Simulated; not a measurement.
Given this structure:

```xyz
2
Lattice="2.9881 0.0000 0.0000 0.0000 2.9881 0.0000 0.0000 0.0000 2.9881" Properties=species:S:1:pos:R:3 pbc="T T T"
Ti    1.4940    1.4940    1.4940
Ni    0.0000    0.0000    0.0000
```

Question: Before looking at a picture, describe the arrangement of atoms.

Answer: It has the composition TiNi. The lattice is primitive cubic and the space group Pm-3m (No. 221). Type of structure: caesium chloride (CsCl, B2) type. One cell contains 1 Ti, 1 Ni, 2 atoms in all. Ti is coordinated by eight Ni in a cubic arrangement at 2.59 Å. The coordination shell of Ni holds eight Ti in a cubic arrangement at 2.59 Å. Some metal-metal contacts may not be counted. The bonds build a three-dimensional framework.

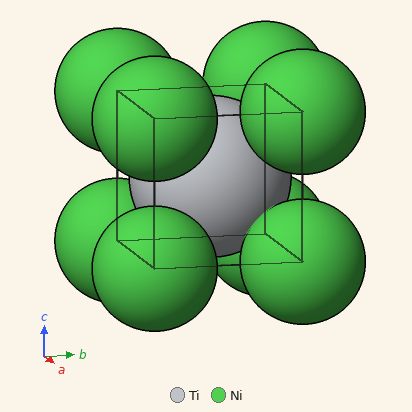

The image is a space-filling drawing of a crystal, viewed slightly off an axis. Lines trace the edges of the conventional unit cell. Colours: titanium light grey, nickel green.

The cell started as a structure listed in the Materials Project. Earlier steps of the study may have refined or changed the cell and positions. It was the input of a calculation with the program.

The PBEsol single point behind this (2 atoms in its input) took 9.6 s (wall time) on one thread of Intel Xeon at 2.5 GHz (Skylake/Cascade Lake), with a peak memory of 0.38 GiB. Launch command: `dft run input.yaml --threads 1 --pin off --max-ram 2560MiB --backend cpu --events-out ev --progress --plain --runs-dir out`. The host was shared, and the program was a development build.
